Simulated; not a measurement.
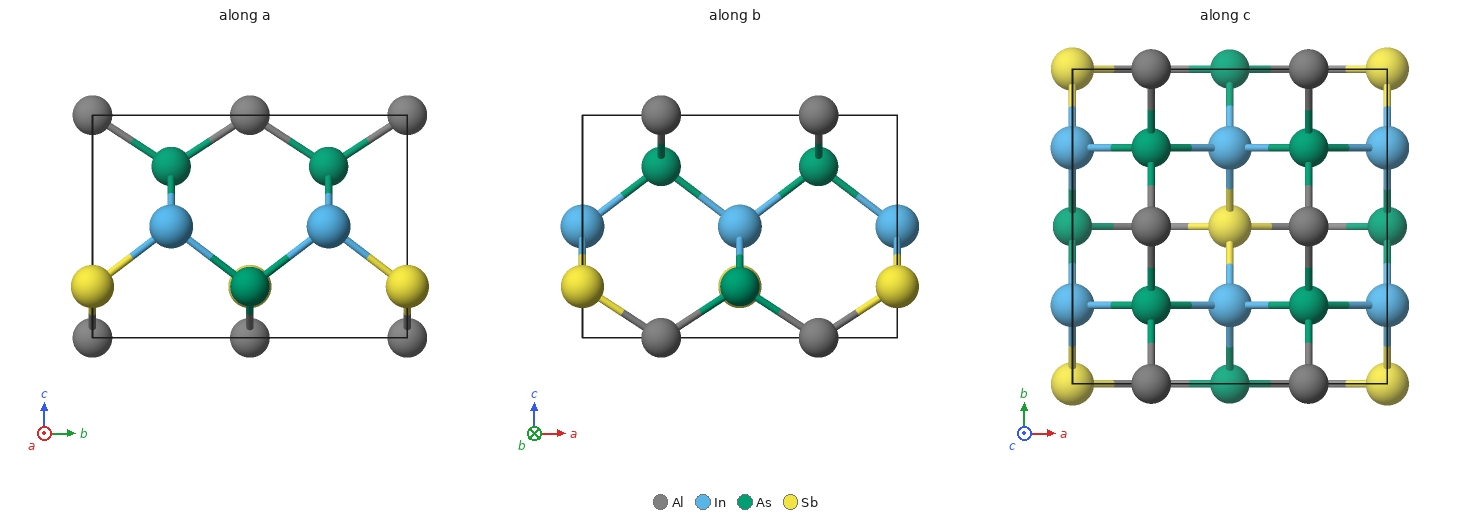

Ball-and-stick drawing of the structure, looking along the a axis, along the b axis and along the c axis. The box is the conventional unit cell; atoms on or close to its faces, edges and corners are drawn wherever they repeat.

The cell is given by a = 8.469 Å, b = 8.469 Å, c = 5.987 Å, α = 90.00°, β = 90.00°, γ = 90.00°.

Contacts drawn as bonds: Al–As up to 3.12 Å, Al–Sb up to 3.18 Å, As–In up to 3.36 Å, In–Sb up to 3.36 Å (cut-off distances).

The composition is Al₂In₂SbAs₃.

Q: What lattice type does the structure have?

A: Base-centred orthorhombic.

Q: What space-group symmetry does the structure have?

A: Cmm2 (No. 35), with Al on 4d, In on 4e, As on 2b, Sb on 2a and As on 4c.

Q: What is Sb bonded to?

A: Each Sb has two Al and two In in a tetrahedral arrangement (about 2.5 Å to Al, 2.7 Å to In).

Q: Describe the connectivity.

A: The bonds build a three-dimensional framework.

Origin of the cell: a structure listed in the Materials Project, with elements exchanged, so it need not be a known form of the compound. Earlier steps of the study, as a rule a relaxation of our own, may have changed the cell and positions, so they can lie some per cent off the listed ones. It was set up as input for a calculation with the program.

The PBEsol cell relaxation behind this (8 atoms in its input) was stopped at its time limit after 14 min of wall time on one thread of AMD EPYC (Zen 3), with a peak memory of 0.79 GiB. Launch command: `dft run input.yaml --threads 1 --pin off --max-ram 2560MiB --backend cpu --events-out ev --progress --plain --runs-dir out`. The host was shared with other jobs. The program was a development build.
